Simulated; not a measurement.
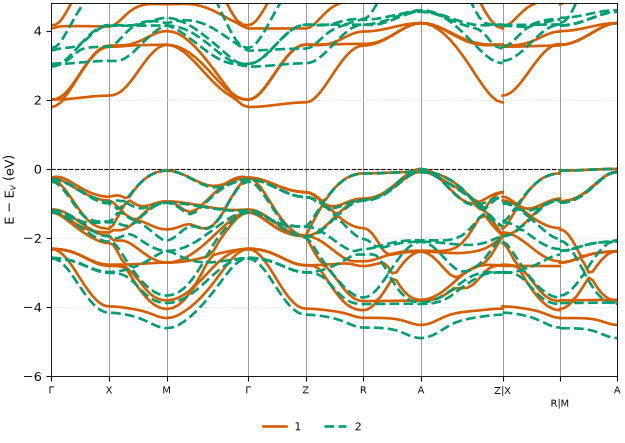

Band structures of BaTiO3, space group P4mm, 5 atoms in the cell (a = 4.000 Å, c = 4.018 Å (tetragonal axes)), by two methods on the same cell. Each is counted from its own valence-band top.

Q: Which curve is which? The methods: PBEsol, PBE+U (8 eV).

A: 1 is PBEsol; 2 is PBE+U (8 eV). PBEsol gives a gap of 1.79 eV along the path and PBE+U (8 eV) gives a gap of 2.96 eV along the path.

Settings. PBEsol: built-in PAW, no spin polarisation, no spin-orbit coupling, 7×7×7 k mesh, 420 eV cutoff, Fermi-Dirac smearing of 0.05 eV. PBE+U (8 eV): Ti d U = 8 eV, built-in PAW, no spin polarisation, no spin-orbit coupling, 7×7×7 k mesh, 420 eV cutoff, Fermi-Dirac smearing of 0.05 eV.

Bands are joined in order of energy. The cell is at −4 GPa in PBEsol and 5 GPa in PBE+U (8 eV). PBEsol: the PAW data sets were made with another functional. LDA, GGA and most meta-GGA functionals understate gaps.

Wall times with 5 atoms in the input: PBEsol band structure, 23 s on 2 threads of Intel Xeon at 2.5 GHz (Skylake/Cascade Lake); PBE+U band structure, 27 s on 2 threads of Arm Neoverse N1. Each time covers all that its run computed. The hosts were shared with other jobs. The program was a development build.
